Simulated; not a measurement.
# Calculations on Ta$_{2}$Si

## 1. Relaxation

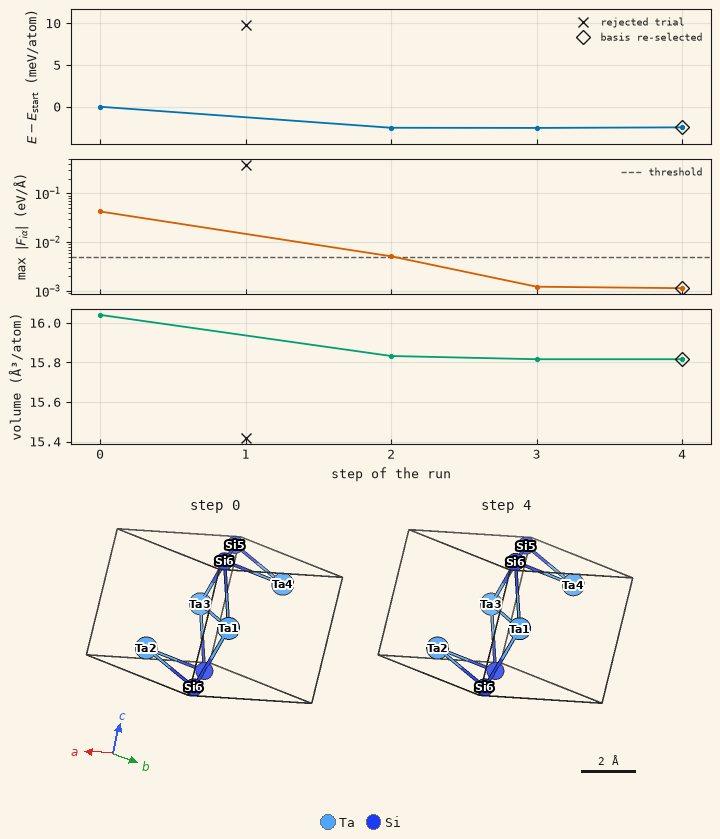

First and last geometry of a relaxation of crystalline Ta$_{2}$Si (set up in I4/mcm), with the history of the run. A ball-and-stick model of the cell of the calculation, seen from a free direction.

Computed with an electronic-structure code, DFT PBEsol, scalar-relativistic, plane waves, PAW. (plane-wave cutoff 420 eV; k-point mesh 10 × 10 × 10; occupations gaussian; smearing width 0.1 eV; no spin polarisation; cell and atoms relaxed; force threshold 0.005 eV/Å; at most 80 steps)

Q: What do the curves and the structures tell?

A: It converged. The largest moves relative to the cell, 0.005 Å, are those of Ta1, Ta2, Ta3 and Ta4. Ta3 goes along [1 −1 0]. Si stays in place. Cell: a = b = c 5.044 → 5.018 Å (−0.5 %), α 104.5° → 104.6°, β 104.5° → 104.6°, γ 120.0° → 119.7°. Volume −1.4 %. Some distances before and after: Ta1–Ta3 2.857 → 2.830 Å, Ta1–Ta2 3.267 → 3.249 Å, Ta1–Ta2 (another image) 3.233 → 3.218 Å, Ta1–Si5 2.632 → 2.620 Å. The space group stays I4/mcm (No. 140). After 2 accepted moves (4 points after the start) the energy has fallen by 2.5 meV per atom. Largest force component: 0.043 eV/Å at the start, 0.0011 eV/Å at the end. Pressure: −3.11 GPa at the start and −0.01 GPa at the end. The line search rejected the trial step at point 1 of the run, counted from 0. At 1 point the geometry stayed and the basis and grid were re-selected for the new cell (energy shift of 0.1 meV per atom at most each time). Cost: 2.3 min on 1 thread of Intel(R) Xeon(R) Platinum 8259CL CPU @ 2.50GHz (Skylake/Cascade Lake), on a shared host, peak memory 0.62 GiB.

```json
{"step": "0", "E − E(0), meV/atom": "0.00", "largest force component, eV/Å": "0.0426", "pressure, GPa": "-3.11", "volume, Å³/atom": "16.041", "note": ""}
{"step": "1", "E − E(0), meV/atom": "9.78", "largest force component, eV/Å": "0.3835", "pressure, GPa": "5.94", "volume, Å³/atom": "15.417", "note": "rejected"}
{"step": "2", "E − E(0), meV/atom": "-2.52", "largest force component, eV/Å": "0.0051", "pressure, GPa": "-0.25", "volume, Å³/atom": "15.833", "note": ""}
{"step": "3", "E − E(0), meV/atom": "-2.54", "largest force component, eV/Å": "0.0012", "pressure, GPa": "-0.01", "volume, Å³/atom": "15.816", "note": ""}
{"step": "4", "E − E(0), meV/atom": "-2.47", "largest force component, eV/Å": "0.0011", "pressure, GPa": "-0.01", "volume, Å³/atom": "15.816", "note": "same geometry, new basis"}
```

## 2. Relaxation

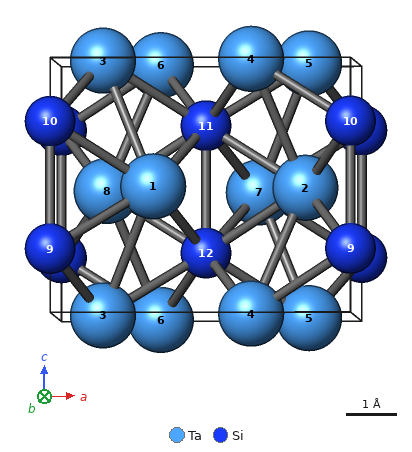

Solid Ta₂Si (set up in I4/mcm), before the relaxation. The picture is a ball-and-stick view of the cell of the calculation, seen from a free direction.

Case: biaxial strain in the a-b plane of -2.0 %; c and atoms relaxed.

Method: DFT PBEsol, scalar-relativistic, plane waves, PAW.

The input:
```yaml
crystal:
  lattice:
    - [6.0140183691, 0.0, 0.0]
    - [0.0, 6.0140183691, 0.0]
    - [0.0, 0.0, 5.1002763101]
  atoms:
    - { symbol: Ta, position: [0.3368769509, 0.1631230491, 0.5] }
    - { symbol: Ta, position: [0.8368769509, 0.3368769509, 0.5] }
    - { symbol: Ta, position: [0.1631230491, 0.3368769509, 0.0] }
    - { symbol: Ta, position: [0.6631230491, 0.1631230491, 0.0] }
    - { symbol: Ta, position: [0.8368769509, 0.6631230491, 0.0] }
    - { symbol: Ta, position: [0.3368769509, 0.8368769509, 0.0] }
    - { symbol: Ta, position: [0.6631230491, 0.8368769509, 0.5] }
    - { symbol: Ta, position: [0.1631230491, 0.6631230491, 0.5] }
    - { symbol: Si, position: [0.0, 0.0, 0.25] }
    - { symbol: Si, position: [0.0, 0.0, 0.75] }
    - { symbol: Si, position: [0.5, 0.5, 0.75] }
    - { symbol: Si, position: [0.5, 0.5, 0.25] }
basis:
  ecutwfc: 420
kpoints:
  mp_grid: { grid: [6, 6, 8] }
hamiltonian:
  xc: pbesol
scf:
  occupations: { method: gaussian, width: 0.1 }
output:
  forces: true
  stress: true
  eigenvalues: true
relax:
  adjacent_minimum: "off"
  f_tol: 0.008
  max_steps: 40
  cell: { stress_tol: 0.015, fix: [a, b, gamma] }
```

Command:
```bash
dft run input.yaml --threads 1 --pin off --max-ram 2560MiB --backend cpu --events-out ev --progress --plain --runs-dir out
```

**What does the optimiser find from here?**

No atom moves by more than 0.005 Å relative to the cell. The volume changes by +0.9 %, with a = b unchanged at 6.014 Å, c 5.100 → 5.145 Å (+0.9 %). Among the contacts that change: Si11–Si12 2.550 → 2.573 Å, Ta1–Ta3 2.947 → 2.967 Å, Ta1–Ta4 3.218 → 3.236 Å, Ta1–Si10 2.587 → 2.593 Å. The space group stays I4/mcm (No. 140). Over 4 accepted moves (5 points after the start) the energy falls by 15.8 meV per cell of the calculation. Largest force component: 0.015 eV/Å at the start, under 0.0001 eV/Å at the end. Pressure: 7.14 GPa at the start and 5.04 GPa at the end. At 1 point the geometry stayed and the basis and grid were re-selected for the new cell (energy shift of 0.7 meV per cell of the calculation at most each time). Cost: 5.8 min on 1 thread of Intel(R) Xeon(R) Platinum 8259CL CPU @ 2.50GHz (Skylake/Cascade Lake), on a shared host, peak memory 0.81 GiB.

Step by step:

| step | E − E(0), meV/atom | largest force component, eV/Å | pressure, GPa | volume, Å³/atom | note |
| --- | --- | --- | --- | --- | --- |
| 0 | 0.00 | 0.0153 | 7.14 | 15.372 |  |
| 1 | -0.52 | 0.0461 | 3.67 | 15.604 |  |
| 2 | -1.20 | 0.0421 | 4.93 | 15.513 |  |
| 3 | -1.26 | 0.0047 | 5.06 | 15.507 |  |
| 4 | -1.26 | 0.0000 | 5.03 | 15.508 |  |
| 5 | -1.31 | 0.0000 | 5.04 | 15.508 | same geometry, new basis |

The end point in the same view:

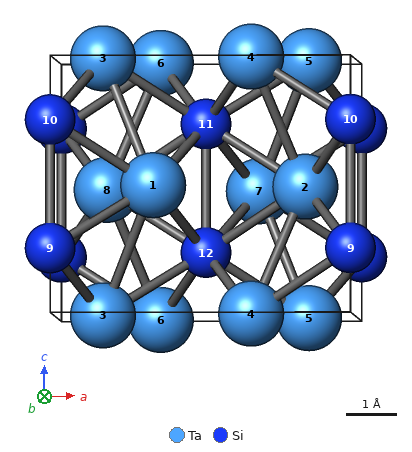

## 3. Series

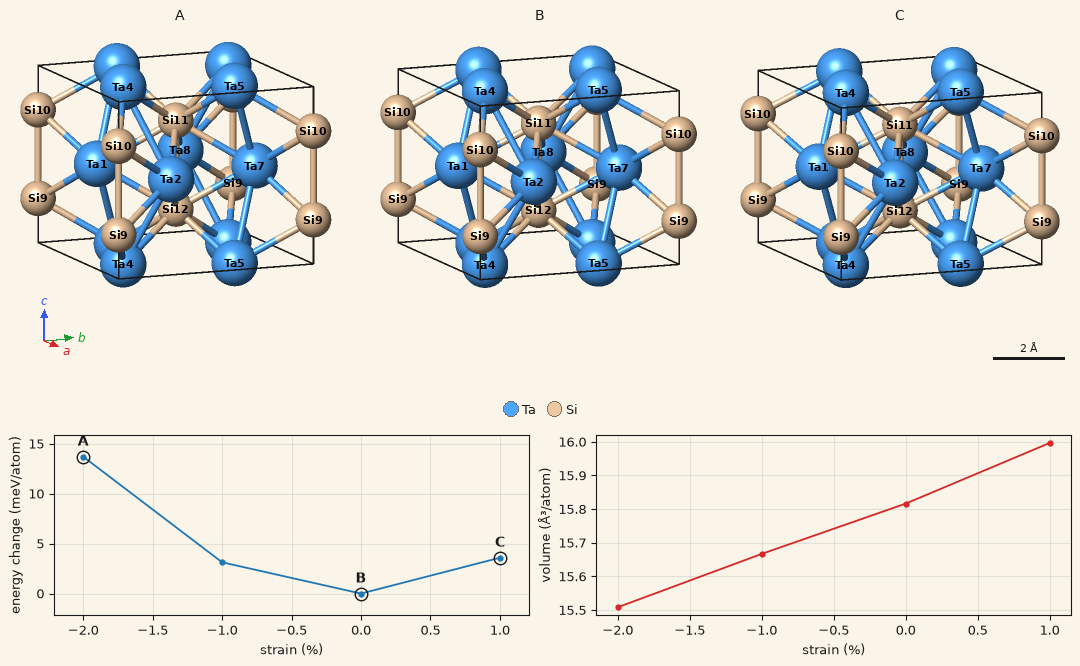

Members of a series of calculations on a crystal of Ta$_{2}$Si (set up in I4/mcm), marked on the first curve. A ball-and-stick model of the cell of the calculation, seen slightly off an axis.

Method: DFT PBEsol, scalar-relativistic, plane waves, PAW. Set-up: plane-wave cutoff 420 eV; k-point mesh 6 × 6 × 8; occupations gaussian; smearing width 0.1 eV; no spin polarisation.

> Describe the series.

Biaxial strain in the a–b plane, c and atoms relaxed. A (strain −2.0 %): energy change 13.7 meV/atom, volume 15.51 Å³ per atom. B (strain 0.0 %): energy change 0.0 meV/atom, volume 15.82 Å³ per atom. C (strain 1.0 %): energy change 3.6 meV/atom, volume 16.00 Å³ per atom. The rest compares A with C. Cell: a = b 6.014 → 6.198 Å (+3.1 %), c 5.145 → 4.997 Å (−2.9 %). Volume +3.1 %. Near-neighbour distances before and after: Ta–Ta 2.775 → 2.859 Å, Si–Si 2.573 → 2.498 Å, Si–Ta 2.593 → 2.635 Å.
